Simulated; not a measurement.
Consider MgSe.

```xyz
4
Lattice="4.2556 0.0000 0.0000 -2.1278 3.6855 0.0000 0.0000 0.0000 6.8648" Properties=species:S:1:pos:R:3 pbc="T T T"
Mg    2.0371    1.2285    3.3895
Mg   -0.0907    2.4570    0.0168
Se    2.1557    1.2285    5.9271
Se    0.0279    2.4570    2.6800
```

Space group P1; a cell that goes back to a database of computed crystals (as listed there, or changed since), not necessarily the ambient phase; not relaxed (largest force 1.0 eV/Å).

Level of theory: DFT PBE, scalar-relativistic, plane waves, PAW.

Q: What will maps of the valence pseudo-density and electron localisation function show?

A: Mg–Se (2.54 Å): the density is about 0.36 e/Å³ at the midpoint; the ELF peaks at about 0.85 in the valence shell of Se, 1.2 Å from its nucleus, and falls to about 0.05 next to Mg; a largely ionic contact.

Q: Metal or insulator at this level of theory?

A: It is gapped, with a Kohn–Sham gap of 2.4 eV at the computed k-points, an upper bound to the gap of this method.

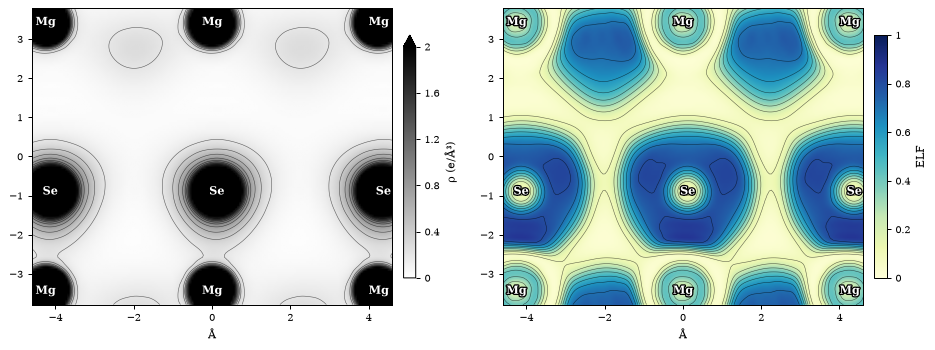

Computed valence pseudo-density and electron localisation function on the (010) plane of the conventional cell, in this order. 

Core electrons are frozen (PAW), and the valence fields are smoothed inside the atomic spheres.

Cost: the PBE single point behind this (4 atoms in its input) took 40 s on one thread of Arm Neoverse V1, with a peak memory of 0.5 GiB. Command: `dft run input.yaml --threads 1 --pin off --max-ram 2048MiB --backend cpu --events-out ev --progress --plain --runs-dir out`. The host was shared, and the program was a development build.
